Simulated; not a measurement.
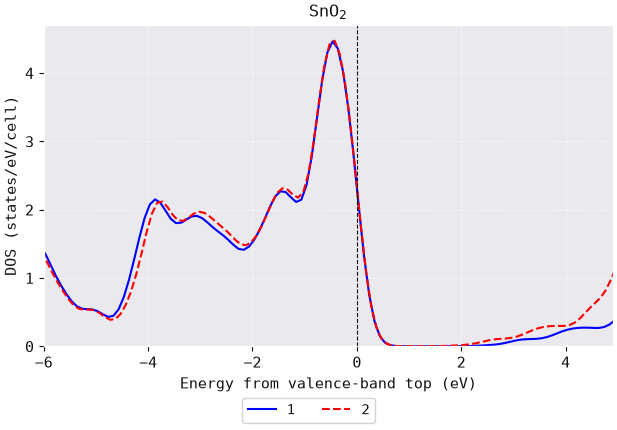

Total densities of states of SnO₂, space group R-3m (No. 166), 3 atoms in the primitive cell (a = 3.234 Å, c = 14.402 Å (hexagonal axes)), by two methods on the same cell. The DOS curves are built from the levels of the k mesh with Gaussians 0.55 eV wide, which also blur the band edges; ripples of that width can come from the mesh. Each is counted from its own valence-band top.

**Which curve is which? The methods: r2SCAN, BLYP.**

1 is r2SCAN; 2 is BLYP. r2SCAN gives a gap of 2.43 eV and BLYP gives a gap of 1.91 eV.

Settings. r2SCAN: built-in PAW, no spin polarisation, no spin-orbit coupling, 10×10×10 k mesh, 500 eV cutoff, Fermi-Dirac smearing of 0.05 eV. BLYP: built-in PAW, no spin polarisation, no spin-orbit coupling, 10×10×10 k mesh, 420 eV cutoff, Fermi-Dirac smearing of 0.05 eV.

Gaps are the smallest over all k points computed. The cell is at 4 GPa in BLYP and −7 GPa in r2SCAN. The PAW data sets were made with another functional. LDA, GGA and most meta-GGA functionals understate gaps. The usual form of SnO2 is rutile.

Wall-clock times with 3 atoms in the input: BLYP band structure, 4.6 s; r2SCAN band structure, 8.2 s. They ran on 2 threads of Arm Neoverse V2. Each time covers all that its run computed. The hosts were shared, and the program was a development build.
